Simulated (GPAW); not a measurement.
System: BaTiO3, space group Amm2, 5 atoms in the primitive cell.

```xyz
5
Lattice="3.9855 0.0000 0.0000 0.0000 2.8369 2.8451 0.0000 -2.8369 2.8451" Properties=species:S:1:pos:R:3 pbc="T T T"
Ba    0.0000    0.0000    0.0000
Ti    1.9928    0.0000    2.9157
O     1.9928    1.3804    4.2594
O     1.9928   -1.3804    4.2594
O     0.0000    0.0000    2.7735
```

Level of theory: LDA, the program's PAW data sets (release 1.2.1) made for this functional, no spin polarisation, no spin-orbit coupling, 5×5×5 k mesh, 800 eV cutoff; code GPAW.

What will the band structure look like? The path is Γ–X–S–R–A–Z–Γ–Y|X1–A1|T–Y|Z–T.

A semiconductor. The gap along this path is 1.80 eV and indirect, from the valence-band top at A to the conduction-band bottom at Γ; the smallest direct gap is 1.99 eV, at Γ. At R the top valence band lies only 0.08 eV lower. The top valence level at A is a single band, not degenerate (spin aside). The next level lies only 0.01 eV lower. The top valence band spans 1.0 eV and the lowest conduction band 2.4 eV. The direct gaps are 3.67 eV at X, 2.77 eV at Z and 4.17 eV at A.

LDA, GGA and most meta-GGA functionals understate gaps. The cell is at −7 GPa in this functional. In reduced coordinates of the cell that was run, X is (0, 0.499, −0.499), S is (0, 0, −0.5), R is (−0.5, 0, −0.5), A is (−0.5, 0.499, −0.499), Z is (−0.5, 0, 0), Y is (0, −0.5, −0.5), X1 is (0, −0.499, −0.501), A1 is (−0.5, −0.499, −0.501) and T is (−0.5, −0.5, −0.5).

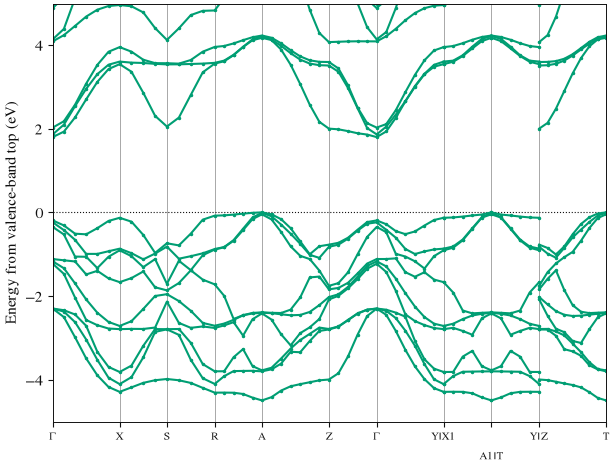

Band structure. Energies are counted from the top of the valence band. The path has few k points, so lines between them are rough.

The LDA band structure behind this (5 atoms in its input) took 2.4 min on one thread of Arm Neoverse V2. The host was shared, so the time is rough.
